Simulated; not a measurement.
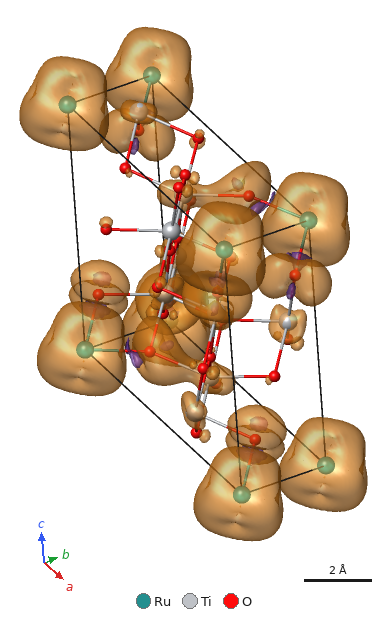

Figure 1: Ti9RuO20 (cell charge +1, with a compensating background) (cell with a defect). Isosurfaces of the magnetisation density (up minus down) at +0.008 (orange) and −0.008 e/Å³ (purple), seen slightly off an axis. Sticks mark near contacts.

Hubbard U of 4 eV on Ti d only; spin-polarised.

Level of theory: DFT PBE+U, scalar-relativistic, plane waves, PAW.

Question: Describe the spin distribution.

Answer: The spin density sits on Ru: +1.5 μB in one cell of 30 atoms, with smaller moments on other sites: O (up to +0.12 μB): with much of the spin spread outside that site. The cell of the calculation (30 atoms) carries 3.0 μB of net spin moment.

Run time: the PBE+U relaxation behind this (30 atoms in its input) took 12 s on 4 threads of AMD EPYC 9R45 (Zen 5), with a peak memory of 1.5 GiB. The host was shared, so the time is rough. The program was a development build.
